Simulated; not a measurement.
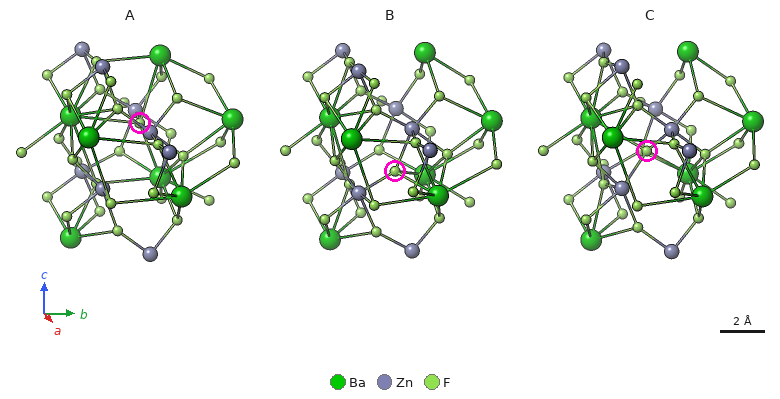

3 geometries from a converged minimum-energy path of a defect cell of composition Ba$_{4}$Zn$_{4}$F$_{15}$ with an F vacancy (23 atoms in the cell), shuffled. Style: ball-and-stick. Shown: the atoms within 5.6 Å of the middle of the path, slightly off an axis. The moving atom is ringed, with any periodic copies. Bonds to atoms that aren't drawn are left out.

Computed with DFT, PAW plane waves, PBEsol. Settings: plane-wave cutoff 420 eV; k-point mesh 2 × 2 × 3; cold smearing 0.15 eV; 3 movable images; climbing image; force threshold 0.1 eV/Å; iteration limit 40.

> Which frame is the top of the path?

C. In order along the path, whose images run from 0 to 4: B (image 0, 0.00 eV), C (image 2, +0.49 eV), A (image 4, −0.24 eV). It is a vacancy jump: a nearby atom moves into the empty site and leaves its own site empty. An F atom travels furthest, 2.73 Å from end to end, along [−3 1 3], on a path that bends up to 0.50 Å away from the straight line. At the highest image its nearest neighbour (Zn) is 2.00 Å away, against 1.97 Å at the start, and the surrounding atoms stand up to 0.43 Å off the mean of their end positions.

Limits of the set-up: the cell has an odd number of electrons but was run without spin polarisation; the k-point mesh may be coarse for a cell with partly filled bands; the periodic images lie only 5.8 Å apart, so the values are limited by the cell's size.

Cost: 11 min on 4 threads of Arm Neoverse V1 (shared host), peak memory 2 GiB.
